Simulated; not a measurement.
Run report: ZnO, geometry relaxation (part 3 of 3)

The same run, continued: ZnO (slab, 16 atoms in the cell); DFT PBEsol, scalar-relativistic, plane waves, PAW, no spin polarisation; cutoff 420 eV, 8×5×1 k-mesh, Gaussian smearing of 0.05 eV. The structure derives from an entry of the Crystallography Open Database. It belongs to a series of runs on one base structure; here: (1 0 0) slab, atoms relaxed.

Geometry of the input (Å; fractional positions):
```
3.2300  0.0000  0.0000
0.0000  5.2143  0.0000
0.0000  0.0000  24.3243
Zn 0.0000  0.9984  0.3083
O  0.0000  0.6195  0.3083
Zn 0.5000  0.4984  0.3467
O  0.5000  0.1195  0.3467
Zn 0.5000  0.9984  0.4233
O  0.5000  0.6195  0.4233
Zn 0.0000  0.4984  0.4617
O  0.0000  0.1195  0.4617
Zn 0.0000  0.9984  0.5383
O  0.0000  0.6195  0.5383
Zn 0.5000  0.4984  0.5767
O  0.5000  0.1195  0.5767
Zn 0.5000  0.9984  0.6533
O  0.5000  0.6195  0.6533
Zn 0.0000  0.4984  0.6917
O  0.0000  0.1195  0.6917
```

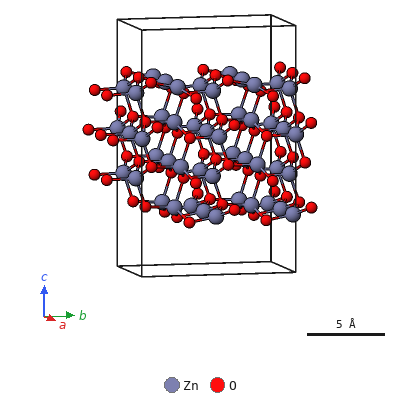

Fig. 1: The geometry at step 4 of the log (ball-and-stick view of the 2 × 2 repeat of the cell, with the vacuum cut short, seen slightly off an axis; bonded neighbours outside the cell are drawn too).

## Output, continued
```
  k-point 0: bands = ["-18.1188", "-18.0193", "-17.7663", "-17.4639", "-17.2515", "-17.1251", "-16.6946", "-16.6892", "-6.2617", "-6.2022", "-6.1909", "-6.1868", "-6.0625", "-5.9631", "-5.8408", "-5.8096", "-5.7603", "-5.7427", "-5.7135", "-5.6835", "-5.5651", "-5.5398", "-5.5115", "-5.4458", "-5.4290", "-5.2830", "-5.2784", "-5.1903", "-5.1170", "-5.0665", "-4.9326", "-4.8881", "-4.7872", "-4.7818", "-4.7359", "-4.6936", "-4.6421", "-4.5767", "-4.5236", "-4.5148", "-4.4176", "-4.3444", "-4.3419", "-4.3175", "-4.1603", "-4.1181", "-4.0267", "-4.0251", "-3.9963", "-3.9933", "-3.9525", "-3.6188", "-3.2430", "-2.9497", "-2.8914", "-2.2040", "-1.9828", "-1.8844", "-1.7555", "-1.4630", "-1.1833", "-1.0335", "-0.8922", "-0.6249", "-0.5219", "-0.3382", "-0.2325", "-0.1688", "-0.1053", "-0.0346", "0.2472", "0.2926", "1.1656", "2.0798", "3.2513", "4.4100", "5.5249", "5.5678", "6.1045", "6.1345", "6.5609", "6.8893", "7.3191", "7.3623", "7.6218", "7.8319", "8.0445", "8.2915"]
  k-point 1: bands = ["-18.0663", "-17.9845", "-17.7360", "-17.4553", "-17.3048", "-17.1664", "-16.7131", "-16.7072", "-6.3347", "-6.2955", "-6.1690", "-6.1650", "-6.1402", "-6.0480", "-5.9223", "-5.8686", "-5.7870", "-5.7774", "-5.7388", "-5.6923", "-5.6205", "-5.5511", "-5.5280", "-5.4768", "-5.4676", "-5.3153", "-5.3043", "-5.2398", "-5.2143", "-5.1576", "-5.0327", "-4.9974", "-4.8189", "-4.8156", "-4.7105", "-4.7067", "-4.6198", "-4.5673", "-4.5172", "-4.5154", "-4.4499", "-4.3547", "-4.3401", "-4.3183", "-4.1739", "-4.1397", "-4.0162", "-4.0134", "-3.7746", "-3.6336", "-3.5633", "-3.5219", "-3.0623", "-2.6990", "-2.5492", "-2.0984", "-2.0324", "-1.7269", "-1.6410", "-1.3662", "-1.3390", "-0.9410", "-0.8699", "-0.8661", "-0.7461", "-0.4816", "-0.3395", "-0.2764", "-0.1470", "-0.1051", "0.1402", "0.1914", "1.8235", "2.5046", "3.4789", "4.4569", "5.1991", "5.4697", "5.9680", "5.9773", "6.3942", "6.6535", "6.9826", "7.0354", "7.6937", "8.1837", "8.3852", "8.5272"]
  k-point 2: bands = ["-17.9570", "-17.9258", "-17.6536", "-17.5200", "-17.3408", "-17.2627", "-16.7424", "-16.7390", "-6.4428", "-6.4303", "-6.2320", "-6.2030", "-6.1291", "-6.1271", "-6.0562", "-6.0553", "-5.8544", "-5.8407", "-5.7279", "-5.6753", "-5.6270", "-5.6016", "-5.5273", "-5.5212", "-5.4712", "-5.3933", "-5.3484", "-5.3449", "-5.2643", "-5.2456", "-5.1343", "-5.1249", "-4.8612", "-4.8605", "-4.6973", "-4.6841", "-4.5740", "-4.5541", "-4.4923", "-4.4875", "-4.3914", "-4.3804", "-4.3773", "-4.3365", "-4.1847", "-4.1731", "-4.0416", "-4.0404", "-3.6309", "-3.4304", "-3.0253", "-2.8613", "-2.7491", "-2.4910", "-2.0160", "-1.8326", "-1.6421", "-1.6406", "-1.5871", "-1.4313", "-1.1826", "-1.1066", "-1.0352", "-1.0280", "-0.8416", "-0.7418", "-0.6632", "-0.5842", "-0.1237", "-0.1067", "-0.0714", "-0.0304", "2.9475", "3.3872", "4.0584", "4.2821", "4.7629", "5.0309", "5.3517", "5.5275", "5.9763", "6.1946", "7.0002", "7.3632", "8.0149", "8.0930", "8.4118", "8.6385"]
  k-point 14: bands = ["-17.6226", "-17.6224", "-17.3703", "-17.2934", "-17.0863", "-17.0837", "-16.5186", "-16.5186", "-6.3998", "-6.3895", "-6.2786", "-6.2727", "-6.0552", "-6.0234", "-6.0182", "-6.0117", "-5.5212", "-5.4881", "-5.4863", "-5.4628", "-5.4161", "-5.4150", "-5.3542", "-5.3418", "-5.2525", "-5.1862", "-5.1687", "-5.1403", "-5.0839", "-5.0836", "-4.9285", "-4.9181", "-4.9159", "-4.9048", "-4.7352", "-4.7250", "-4.3839", "-4.3788", "-4.3775", "-4.3689", "-4.3249", "-4.2532", "-4.2457", "-4.2309", "-4.0538", "-4.0318", "-4.0096", "-3.9878", "-3.8147", "-3.6887", "-3.6837", "-3.6550", "-3.6103", "-3.4379", "-3.4001", "-3.3648", "-2.2270", "-2.1852", "-1.9591", "-1.8342", "-1.7278", "-1.7215", "-1.7187", "-1.5157", "-1.4995", "-1.3947", "-1.2972", "-1.2177", "-1.1823", "-1.1740", "-0.7649", "-0.7552", "5.1480", "5.4272", "5.6475", "5.9702", "6.0366", "6.0704", "6.3918", "6.7607", "6.7639", "7.0598", "8.3339", "8.4009", "8.5966", "8.6124", "8.8025", "8.8365"]
--- Relaxed structure (6 steps of the walk, 5 accepted, 0 SCFs on fresh bases) ---
  F+E_penalty+E_count = -30734.93387774 eV   max|allowed force component| = 1.549e-2 eV/Å
  atoms:
    - { symbol: Zn, position: [0.0, 0.9643529782941128, 0.32337237707050964] }
    - { symbol: O, position: [0.0, 0.6182531130930475, 0.30835525087024573] }
    - { symbol: Zn, position: [0.5, 0.5023272811425112, 0.34185540771523315] }
    - { symbol: O, position: [0.5, 0.12540293275361963, 0.34760297119726374] }
    - { symbol: Zn, position: [0.5, 1.0015624504223968, 0.42657833942563217] }
    - { symbol: O, position: [0.5, 0.6255476301116131, 0.42222503076963847] }
    - { symbol: Zn, position: [0.0, 0.506748607575678, 0.4596577535199502] }
    - { symbol: O, position: [0.0, 0.12740528743205348, 0.462721265398472] }
    - { symbol: Zn, position: [0.0, 1.006748580997336, 0.5403422436139089] }
    - { symbol: O, position: [0.0, 0.6274052603668673, 0.537278737253513] }
    - { symbol: Zn, position: [0.5, 0.501562402987549, 0.5734216605969454] }
    - { symbol: O, position: [0.5, 0.12554758054688553, 0.5777749705600949] }
    - { symbol: Zn, position: [0.5, 1.002327187282545, 0.6581445910784692] }
    - { symbol: O, position: [0.5, 0.6254028382324842, 0.65239703118245] }
    - { symbol: Zn, position: [0.0, 0.4643528690119207, 0.6766276231550686] }
    - { symbol: O, position: [0.0, 0.11825299974937954, 0.6916447465926052] }
```

## Trajectory as extended XYZ (Å, eV, eV/Å), 6 frames, from step=1 to step=6
```
16
Lattice="3.2300 0.0000 0.0000 0.0000 5.2143 0.0000 0.0000 0.0000 24.3243" Properties=species:S:1:pos:R:3:forces:R:3 step=1 energy=-30734.17346
Zn    0.0000    5.2060    7.5000    0.0000  -1.4176   1.2296
O     0.0000    3.2302    7.5000    0.0000   0.7585   0.1699
Zn    1.6150    2.5989    8.4324    0.0000   0.7160  -0.7873
O     1.6150    0.6230    8.4324    0.0000   0.0654  -0.9462
Zn    1.6150    5.2060   10.2973    0.0000  -0.2203   0.1944
O     1.6150    3.2302   10.2973    0.0000   0.0345   0.3391
Zn    0.0000    2.5989   11.2297    0.0000   0.0773  -0.1152
O     0.0000    0.6230   11.2297    0.0000  -0.0138  -0.1790
Zn    0.0000    5.2060   13.0946    0.0000   0.0773   0.1152
O     0.0000    3.2302   13.0946    0.0000  -0.0138   0.1790
Zn    1.6150    2.5989   14.0270    0.0000  -0.2203  -0.1944
O     1.6150    0.6230   14.0270    0.0000   0.0345  -0.3391
Zn    1.6150    5.2060   15.8918    0.0000   0.7160   0.7873
O     1.6150    3.2302   15.8918    0.0000   0.0654   0.9462
Zn    0.0000    2.5989   16.8243    0.0000  -1.4176  -1.2296
O     0.0000    0.6230   16.8243    0.0000   0.7585  -0.1699
16
Lattice="3.2300 0.0000 0.0000 0.0000 5.2143 0.0000 0.0000 0.0000 24.3243" Properties=species:S:1:pos:R:3:forces:R:3 step=2 energy=-30734.62686
Zn    0.0000    5.1287    7.6363    0.0000  -0.9124   0.6877
O     0.0000    3.2107    7.4835    0.0000   0.7177   0.2491
Zn    1.6150    2.6343    8.4105    0.0000   0.3125  -0.5960
O     1.6150    0.6515    8.4479    0.0000  -0.0864  -0.6904
Zn    1.6150    5.2091   10.3090    0.0000  -0.1081   0.2285
O     1.6150    3.2373   10.2975    0.0000   0.0559   0.2336
Zn    0.0000    2.6108   11.2272    0.0000   0.0347  -0.0912
O     0.0000    0.6339   11.2292    0.0000  -0.0145  -0.0929
Zn    0.0000    5.2180   13.0971    0.0000   0.0347   0.0912
O     0.0000    3.2410   13.0951    0.0000  -0.0145   0.0929
Zn    1.6150    2.6020   14.0153    0.0000  -0.1081  -0.2285
O     1.6150    0.6301   14.0268    0.0000   0.0559  -0.2336
Zn    1.6150    5.2414   15.9138    0.0000   0.3125   0.5960
O     1.6150    3.2587   15.8764    0.0000  -0.0864   0.6904
Zn    0.0000    2.5216   16.6880    0.0000  -0.9124  -0.6877
O     0.0000    0.6035   16.8408    0.0000   0.7177  -0.2491
16
Lattice="3.2300 0.0000 0.0000 0.0000 5.2143 0.0000 0.0000 0.0000 24.3243" Properties=species:S:1:pos:R:3:forces:R:3 step=3 energy=-30734.88225
Zn    0.0000    5.0316    7.7996    0.0000   0.6808   0.2268
O     0.0000    3.2524    7.5051    0.0000  -0.6643  -0.0764
Zn    1.6150    2.6579    8.3510    0.0000  -0.2977  -0.1343
O     1.6150    0.6530    8.4254    0.0000   0.2136  -0.0207
Zn    1.6150    5.2130   10.3338    0.0000   0.0157   0.0391
O     1.6150    3.2438   10.2879    0.0000   0.0407   0.0513
Zn    0.0000    2.6211   11.2112    0.0000   0.0201  -0.0810
O     0.0000    0.6433   11.2381    0.0000  -0.0093  -0.0542
Zn    0.0000    5.2283   13.1130    0.0000   0.0201   0.0810
O     0.0000    3.2505   13.0862    0.0000  -0.0093   0.0542
Zn    1.6150    2.6059   13.9905    0.0000   0.0157  -0.0391
O     1.6150    0.6367   14.0364    0.0000   0.0407  -0.0513
Zn    1.6150    5.2651   15.9733    0.0000  -0.2977   0.1343
O     1.6150    3.2602   15.8989    0.0000   0.2136   0.0207
Zn    0.0000    2.4244   16.5247    0.0000   0.6808  -0.2268
O     0.0000    0.6452   16.8192    0.0000  -0.6643   0.0764
16
Lattice="3.2300 0.0000 0.0000 0.0000 5.2143 0.0000 0.0000 0.0000 24.3243" Properties=species:S:1:pos:R:3:forces:R:3 step=4 energy=-30734.92740
Zn    0.0000    5.0342    7.8477    0.0000   0.0238   0.0072
O     0.0000    3.2264    7.5043    0.0000  -0.0056   0.0271
Zn    1.6150    2.6321    8.3393    0.0000  -0.0158  -0.1071
O     1.6150    0.6620    8.4435    0.0000  -0.0328  -0.0165
Zn    1.6150    5.2216   10.3488    0.0000  -0.0381   0.0899
O     1.6150    3.2527   10.2802    0.0000   0.0495   0.0538
Zn    0.0000    2.6330   11.2006    0.0000   0.0204  -0.0610
O     0.0000    0.6542   11.2441    0.0000  -0.0018  -0.0294
Zn    0.0000    5.2401   13.1237    0.0000   0.0204   0.0610
O     0.0000    3.2613   13.0801    0.0000  -0.0018   0.0294
Zn    1.6150    2.6145   13.9755    0.0000  -0.0381  -0.0899
O     1.6150    0.6455   14.0440    0.0000   0.0495  -0.0538
Zn    1.6150    5.2392   15.9849    0.0000  -0.0158   0.1071
O     1.6150    3.2692   15.8807    0.0000  -0.0328   0.0165
Zn    0.0000    2.4271   16.4766    0.0000   0.0238  -0.0072
O     0.0000    0.6193   16.8200    0.0000  -0.0056  -0.0271
16
Lattice="3.2300 0.0000 0.0000 0.0000 5.2143 0.0000 0.0000 0.0000 24.3243" Properties=species:S:1:pos:R:3:forces:R:3 step=5 energy=-30734.92637 accepted=F
Zn    0.0000    5.0333    7.8493    0.0000  -0.0171   0.0394
O     0.0000    3.2284    7.4807    0.0000   0.0079  -0.0146
Zn    1.6150    2.6155    8.2821    0.0000   0.0345   0.1425
O     1.6150    0.6552    8.4398    0.0000  -0.0196   0.0712
Zn    1.6150    5.2184   10.3787    0.0000   0.0343  -0.0548
O     1.6150    3.2627   10.2696    0.0000  -0.0402  -0.1592
Zn    0.0000    2.6417   11.1708    0.0000  -0.0199   0.0636
O     0.0000    0.6610   11.2549    0.0000   0.0201   0.0219
Zn    0.0000    5.2489   13.1535    0.0000  -0.0199  -0.0636
O     0.0000    3.2682   13.0693    0.0000   0.0201  -0.0219
Zn    1.6150    2.6113   13.9456    0.0000   0.0343   0.0548
O     1.6150    0.6555   14.0547    0.0000  -0.0402   0.1592
Zn    1.6150    5.2226   16.0422    0.0000   0.0345  -0.1425
O     1.6150    3.2623   15.8844    0.0000  -0.0196  -0.0712
Zn    0.0000    2.4262   16.4750    0.0000  -0.0171  -0.0394
O     0.0000    0.6213   16.8436    0.0000   0.0079   0.0146
16
Lattice="3.2300 0.0000 0.0000 0.0000 5.2143 0.0000 0.0000 0.0000 24.3243" Properties=species:S:1:pos:R:3:forces:R:3 step=6 energy=-30734.93388
Zn    0.0000    5.0284    7.8658    0.0000  -0.0063   0.0018
O     0.0000    3.2238    7.5005    0.0000   0.0059  -0.0072
Zn    1.6150    2.6193    8.3154    0.0000  -0.0010  -0.0045
O     1.6150    0.6539    8.4552    0.0000  -0.0004   0.0155
Zn    1.6150    5.2224   10.3762    0.0000  -0.0015  -0.0047
O     1.6150    3.2618   10.2703    0.0000  -0.0014  -0.0028
Zn    0.0000    2.6423   11.1808    0.0000   0.0036   0.0016
O     0.0000    0.6643   11.2554    0.0000   0.0011   0.0102
Zn    0.0000    5.2495   13.1434    0.0000   0.0036  -0.0016
O     0.0000    3.2715   13.0689    0.0000   0.0011  -0.0102
Zn    1.6150    2.6153   13.9481    0.0000  -0.0015   0.0047
O     1.6150    0.6546   14.0540    0.0000  -0.0014   0.0028
Zn    1.6150    5.2264   16.0089    0.0000  -0.0010   0.0045
O     1.6150    3.2610   15.8691    0.0000  -0.0004  -0.0155
Zn    0.0000    2.4213   16.4585    0.0000  -0.0063  -0.0018
O     0.0000    0.6166   16.8238    0.0000   0.0059   0.0072
```

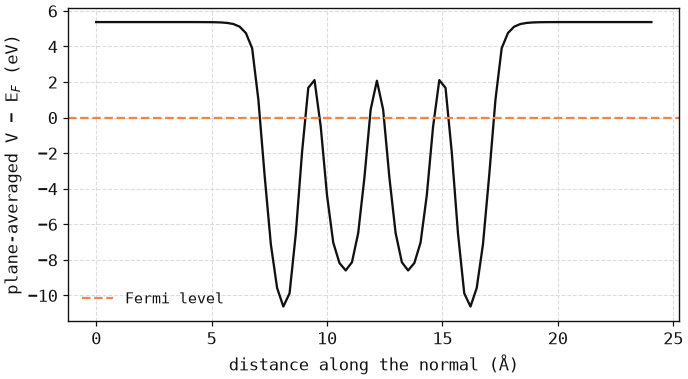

Fig. 2: Plane average of the electrostatic potential energy of an electron across the cell, from the Fermi level. The vacuum level lies 5.37 eV above the Fermi level.

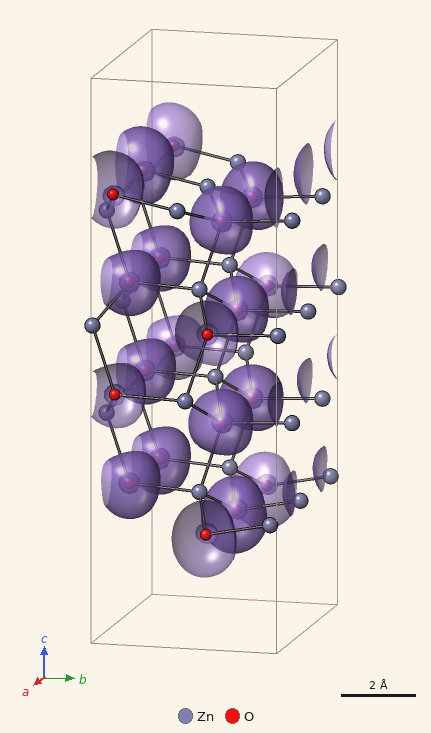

Fig. 3: Isosurface of the ELF at 0.6 (purple), seen slightly off an axis. Core shells and regions of very low density are left out. Sticks mark near contacts. Along the contacts the grid gives the following. Zn–O (1.84 Å): the ELF is about 0.35 at the midpoint. Zn–O (1.91 Å): the ELF is about 0.30 at the midpoint. The plotted fields are those of the smooth pseudo-waves, so they aren't physical inside the PAW spheres.

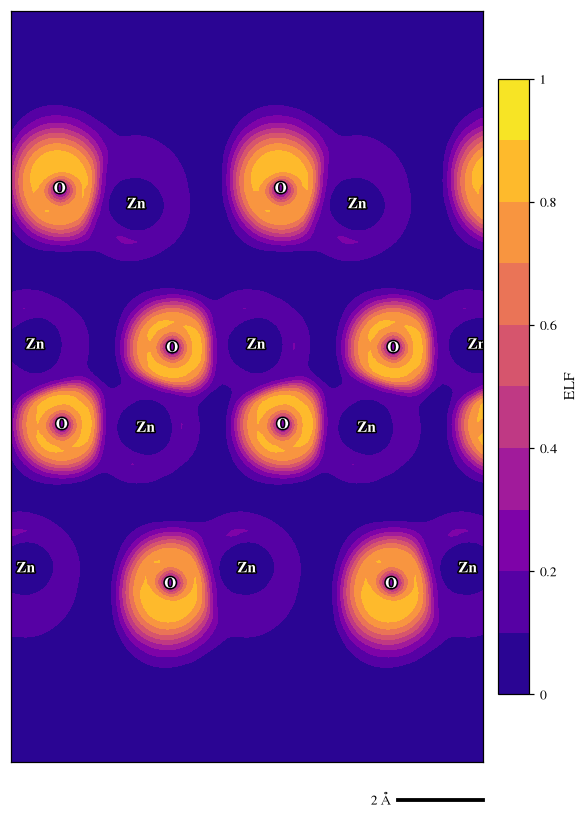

Fig. 4: ELF on the (100) plane of the calculation cell, a cut from vacuum to vacuum. Atoms in the plane: Zn and O. Zn–O (1.84 Å): the ELF is about 0.35 at the midpoint. Zn–O (1.98 Å): the ELF is about 0.25 at the midpoint.

The PBEsol relaxation behind this (16 atoms in its input) took 4.9 min on 2 threads of Arm Neoverse V1, with a peak memory of 0.97 GiB. The command was `dft run input.yaml --threads 2 --pin off --max-ram 5120MiB --backend cpu --events-out ev --progress --plain --runs-dir out`. The host was shared, so the time is rough. The program was a development build.
